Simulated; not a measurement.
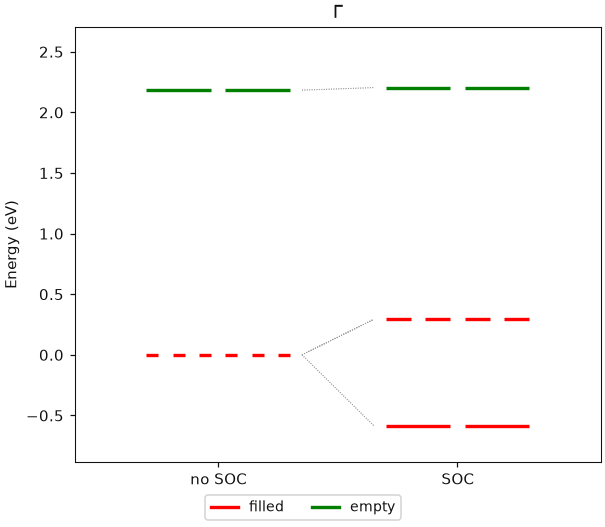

Levels at Γ, each bar one state with spin counted. Zero is the valence top without spin-orbit coupling, and the two sets are aligned on the mean of the six top valence states at Γ.

System: zincblende MgTe, space group F-43m (No. 216), 2 atoms in the primitive cell; cubic a = 6.464 Å. Run without spin-orbit coupling: LDA, built-in PAW, 7×7×7 k mesh, 420 eV cutoff, fixed occupations. Run with it: LDA, built-in PAW, 7×7×7 k mesh, 420 eV cutoff, Gaussian smearing of 0.01 eV. Neither carries moments.

### How does spin-orbit coupling split the valence top at Γ?

The threefold valence top at Γ (six states with spin) splits into a fourfold level on top and a twofold one 0.88 eV below it, the split-off level.

### What happens to the direct gaps?

The vertical gap goes from 2.18 to 1.91 eV at Γ. A third of the splitting is 0.29 eV, which accounts for the change at Γ: the fourfold level rises by about that much.

The PAW data sets were made with another functional. LDA, GGA and most meta-GGA functionals understate gaps. The usual form of MgTe is wurtzite or NiAs-type.

Time and hardware: of two timed runs behind this (inputs of 2 atoms), the shorter took 27 s of wall time and the longer 49 s, on 2 threads of Arm Neoverse V1 or Arm Neoverse V2. The hosts were shared, and the program was a development build.
